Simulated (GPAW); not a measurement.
```
Hf N
1.0
     3.13391    0.00000    0.00000
    -1.56695    2.71404    0.00000
     0.00000    0.00000    5.41677
Hf N
2 2
Direct
  0.33333 0.66667 0.25000
  0.66667 0.33333 0.75000
  0.00000 0.00000 0.50000
  0.00000 0.00000 0.00000
```

Space group P6₃/mmc; a structure from a database of computed crystals, not necessarily the ambient phase; computed pressure about 6 GPa in this cell.

Computed with GPAW, Kohn-Sham DFT of a periodic cell, PBE, GPAW PAW data sets (gpaw-data 1.2.1).

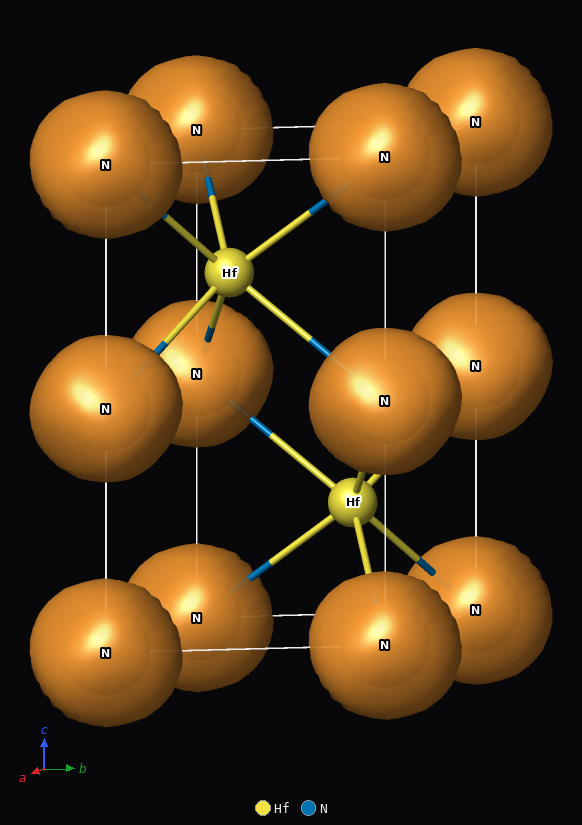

HfN. Isosurface of the ELF at 0.75 (orange), seen slightly off an axis. Core shells and regions of very low density are left out. Sticks mark near contacts.

> Describe the localisation domains.

At this value the surface marks out two regions wrapped around N (the valence shell of each), counted in one cell of 4 atoms. Any copies at cell faces, edges or corners count once.

Values along the shortest contacts:
Hf–N (2.26 Å): the ELF peaks at about 0.80 in the valence shell of N, 0.6 Å from its nucleus, and drops to about 0.20 between the two atoms (no localised pair shows between them). Hf–Hf (3.13 Å): the ELF is about 0.15 at the midpoint: no localised pair shows between them.

Cost: the PBE single point behind this (4 atoms in its input) took 2.6 min of wall time on one thread of Arm Neoverse N1. The host was shared with other jobs, which can slow a run.
